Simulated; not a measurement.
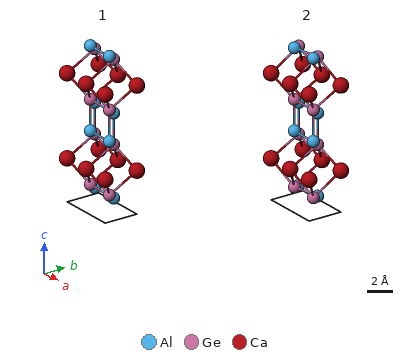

Two geometries of a slab of composition CaAl$_{2}$Ge$_{2}$ (cut from the P-3m1 phase), drawn at one scale. One is the start of a relaxation, the other its converged end. The picture is a ball-and-stick view of the 2 × 1 repeat of the cell, outlined in the plane, without the vacuum, seen slightly off an axis.

Method: DFT PBE, scalar-relativistic, plane waves, PAW. (plane-wave cutoff 420 eV; k-point mesh 9 × 9 × 1; occupations gaussian; smearing width 0.1 eV; no spin polarisation; dipole correction; atoms relaxed in a fixed cell; force threshold 0.02 eV/Å; at most 60 steps)

> Which of the two is the end point?

Structure 2 is the relaxed one. Case: (0 0 1) slab, atoms relaxed. The slab is the (0 0 1) face of CaAl2Ge2. The largest moves relative to the layer's centre, 0.22 Å, are those of Ge atoms. By element the largest moves are Ge 0.22 Å, Al 0.17 Å. Ca stays in place. The cell doesn't change. Some distances before and after: Ca–Ge 3.055 → 3.192 Å, Al–Ge 2.558 → 2.462 Å, Al–Ge 2.645 → 2.651 Å. Bond angles that change, for instance: Al–Ge–Ca 161.0° → 149.1°, Al–Ge–Al 110.5° → 117.3°, Ge–Al–Ge 110.5° → 117.3°. Over 3 geometry steps the energy falls by 0.368 eV per cell of the calculation. The largest force component goes from 1.1 to 0.019 eV/Å.

Run time: the PBE relaxation behind this (10 atoms in its input) took 2.5 min of wall time on one thread (processor not recorded). The program was a development build.
